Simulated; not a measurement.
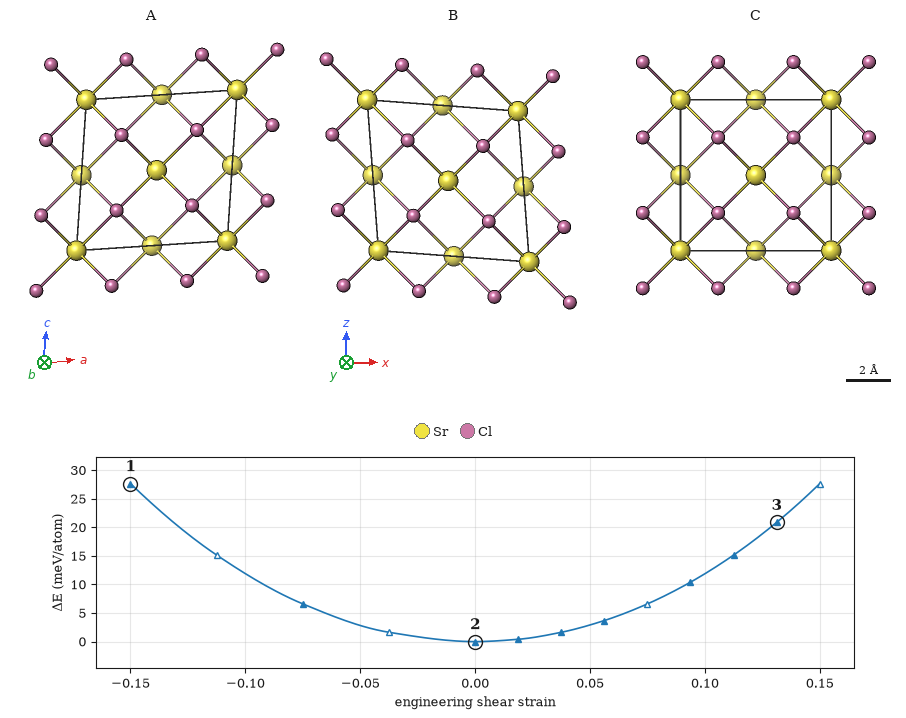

Energy scan for a crystal of SrCl$_{2}$ (Fm-3m), in which the cell is strained in shear in the xz plane, with the atoms kept at their fractional coordinates. x, y and z are the Cartesian axes of the input. The frames are shuffled; the numbered points of the plot belong to them. Hollow markers are points alike by symmetry, not computed again. Style: ball-and-stick. Shown: the conventional cell (4 times the calculation's cell), along the b axis. Lengths and directions refer to the drawn axes.

All numbers below come from DFT PBEsol, scalar-relativistic, plane waves, PAW. Settings: plane-wave cutoff 420 eV; k-point mesh 6 × 6 × 6; occupations gaussian; smearing width 0.05 eV; no spin polarisation. Energies (free energies at the smearing named) are counted from the cell as listed in its source, which wasn't relaxed.

> Match the frames to the points.

Point 1 is frame B (the strain −0.15, 27.7 meV/atom); 2 is frame C (the strain 0.00, 0.0 meV/atom); 3 is frame A (the strain 0.1312, 20.9 meV/atom). The lowest computed point lies at the strain 0.00 (0.0 meV/atom). At the ends of the scan the energy is 27.7 meV/atom (−0.15) and 27.7 meV/atom (0.15). The unrelaxed reference is under a pressure of −1.0 GPa. The distortion takes the space group from Fm-3m to Immm. At the strain −0.15 the cell of the drawing goes a 6.971 → 6.991 Å, c 6.971 → 6.991 Å, β 90.0° → 98.6°.

Time and hardware: 9 of the runs behind this (PBEsol single point; inputs of 3 atoms) needed 1.1 to 2.3 s of wall time each (median 1.1 s), on 1 to 2 threads (processor not recorded). Launch command of the longest: `dft run input.yaml --threads 2 --pin off --max-ram 2560MiB --backend cpu --events-out ev --progress --plain --runs-dir out`. The program was a development build.
